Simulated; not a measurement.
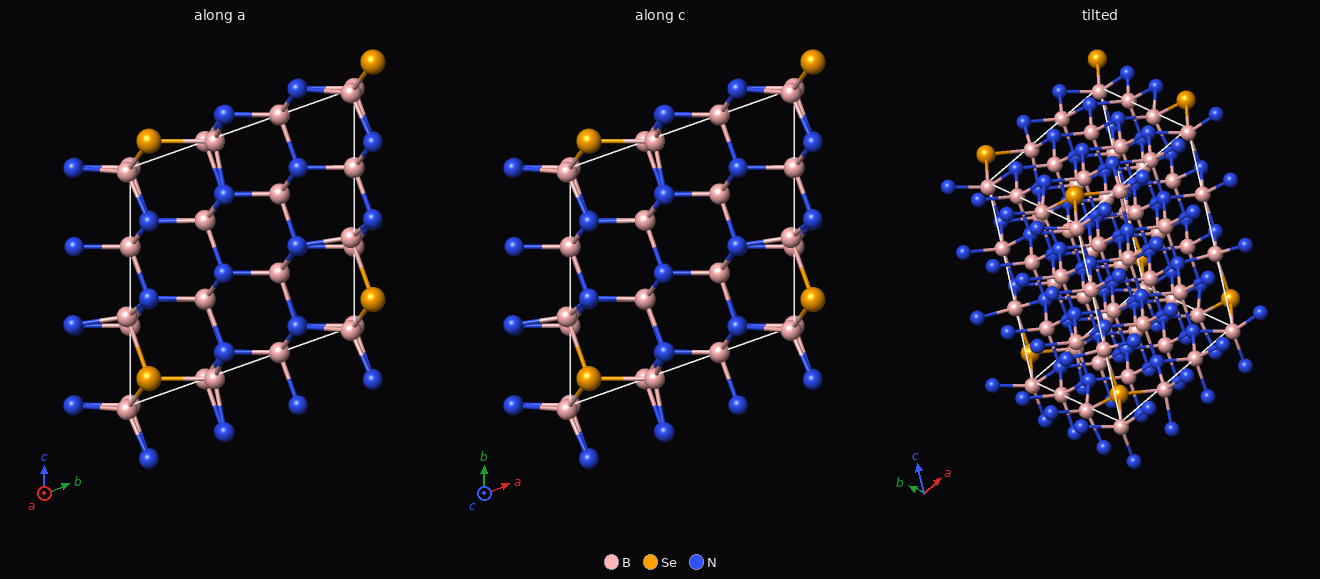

Drawn in the ball-and-stick manner and seen along the a axis, along the c axis and slightly off an axis. Atoms at the boundary of the simulation cell (the box) are drawn once for each face, edge or corner they touch. Some atoms of the next cells are drawn as well.

The composition is B27SeN26.

> What are the neighbours of N?

Four B in a distorted tetrahedral arrangement.

> What are the neighbours of Se?

Each Se has four B in a tetrahedral arrangement.

> Is the bonded network molecular, chain-like, layered or three-dimensional?

The bonds build a three-dimensional framework.

The structure comes from a structure as deposited in the Crystallography Open Database, repeated into a supercell with a point defect put in. The atoms were relaxed in a fixed cell with the program, DFT, PBE, plane-wave PAW, scalar-relativistic.

At this level of theory the cell isn't at rest (compressed, at 19 GPa), so its distances can differ from those at equilibrium, the more so the softer the solid.

Cost: the run behind this (54 atoms in its input) took 79 s (wall time) on 4 threads of AMD EPYC 9R45 (Zen 5), with a peak memory of 2.2 GiB. The command was `dft run input.yaml --threads 4 --pin off --max-ram 8192MiB --backend cpu --events-out ev --progress --plain --runs-dir out`. The host was shared, and the program was a development build.
